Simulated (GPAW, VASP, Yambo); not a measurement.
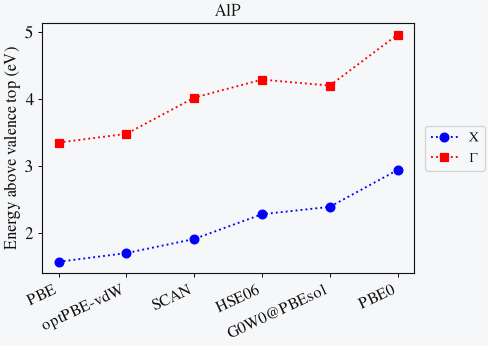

Lowest conduction level at each named k point, counted from the valence-band top at Γ, by several methods on one cell of zincblende AlP, space group F-43m (No. 216), 2 atoms in the primitive cell; cubic a = 5.451 Å. All runs are without spin-orbit coupling and carry no moments.

How do the methods rank at X?

From low to high: PBE 1.57, optPBE-vdW 1.70, SCAN 1.91, HSE06 2.28, G0W0@PBEsol 2.39, PBE0 2.94 eV. Too close to rank are HSE06 against G0W0@PBEsol (different programs, potentials and cutoffs).

Do the methods agree on which of these conduction levels is lowest?

Yes: all put it at X.

| method | program | X (eV) | Γ (eV) |
| --- | --- | --- | --- |
| PBE | VASP | 1.57 | 3.35 |
| optPBE-vdW | GPAW | 1.70 | 3.48 |
| SCAN | GPAW | 1.91 | 4.02 |
| HSE06 | VASP | 2.28 | 4.29 |
| G0W0@PBEsol | Yambo | 2.39 | 4.20 |
| PBE0 | VASP | 2.94 | 4.96 |

Settings. PBE: VASP PAW PBE potentials, release 64 (P, Al), 8×8×8 k mesh, 520 eV cutoff, Gaussian smearing of 0.02 eV (VASP 6.6.1). optPBE-vdW: GPAW PAW data sets (gpaw-data 1.2.1), 8×8×8 k mesh, 600 eV cutoff, Fermi-Dirac smearing of 0.05 eV (GPAW 26.7.0). SCAN: GPAW PAW data sets (gpaw-data 1.2.1), 8×8×8 k mesh, 600 eV cutoff, Fermi-Dirac smearing of 0.05 eV (GPAW 26.7.0). HSE06: VASP PAW PBE potentials, release 64 (P, Al), 6×6×6 k mesh, 520 eV cutoff, Gaussian smearing of 0.02 eV (VASP 6.6.1). G0W0@PBEsol: PBEsol, PseudoDojo 0.4.1 SR PBEsol standard, 6×6×6 k mesh, 599 eV cutoff, fixed occupations (Yambo 5.3.0), G0W0 with frequency dependence of W plasmon pole, bands in the response 154, bands in the self-energy 154, cutoff of the response matrix 8 Ry and cutoff of exchange and Vxc 44 Ry. PBE0: VASP PAW PBE potentials, release 64 (P, Al), 6×6×6 k mesh, 520 eV cutoff, Gaussian smearing of 0.02 eV (VASP).

These are six of the 24 methods that were run on this cell. Runs that lie over 0.07 eV from the median of the programs for their method weren't drawn. The runs come from different programs and meshes, which adds differences of its own. optPBE-vdW, SCAN, HSE06 and PBE0: the PAW data sets were made with another functional. LDA, GGA and most meta-GGA functionals understate gaps. HSE06 and PBE0: the k mesh is thin for exact exchange. G0W0@PBEsol: the k mesh is thin for GW. The GW values are at finite bands, cutoffs and mesh, short of the basis limit.

Run times (inputs of 2 atoms; wall time): optPBE-vdW band structure in GPAW, 25 s on one thread; SCAN band structure in GPAW, 98 s on one thread. The times give a sense of scale, and aren't a controlled comparison. The hosts were shared with other jobs.
